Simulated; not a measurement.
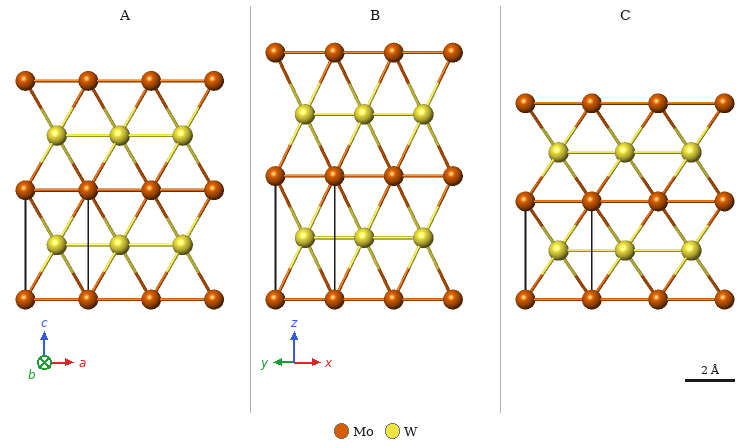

A scan of a crystal of MoW (Cmmm): the ratio of the cell's length along z to its lengths across, counted as 1 for the reference, is changed at fixed volume (a c/a path), with the atoms kept at their fractional coordinates. x, y and z are the Cartesian axes of the input. Style: ball-and-stick. Shown: the cell of the calculation, repeated 3 × 2 × 2 with one cell outlined, along the b axis.

Computed with an electronic-structure code, DFT PBE, scalar-relativistic, plane waves, PAW. Set-up: plane-wave cutoff 420 eV; k-point mesh 20 × 20 × 12; occupations gaussian; smearing width 0.15 eV; no spin polarisation. Energies (free energies at the smearing named) are counted from the cell as listed in its source, which wasn't relaxed.

Order these geometries by energy, lowest first.

Lowest first: A (the relative ratio 1.00, 0 meV/atom), C (the relative ratio 0.85, 192 meV/atom), B (the relative ratio 1.20, 317 meV/atom). Over the whole scan: the lowest computed point lies at the relative ratio 1.00 (0 meV/atom). The end points stand at 192 meV/atom (0.85) and 317 meV/atom (1.20). The unrelaxed reference is under a pressure of 2.4 GPa. The distortion keeps the space group Cmmm. At the relative ratio 1.20 the cell of the drawing goes a 2.736 → 2.575 Å, b 2.736 → 2.575 Å, c 4.487 → 5.066 Å.

Cost: 5 of the runs behind this (PBE single point; inputs of 2 atoms) took 19 to 24 s of wall time each (median 20 s), on one thread (processor not recorded). The program was a development build.
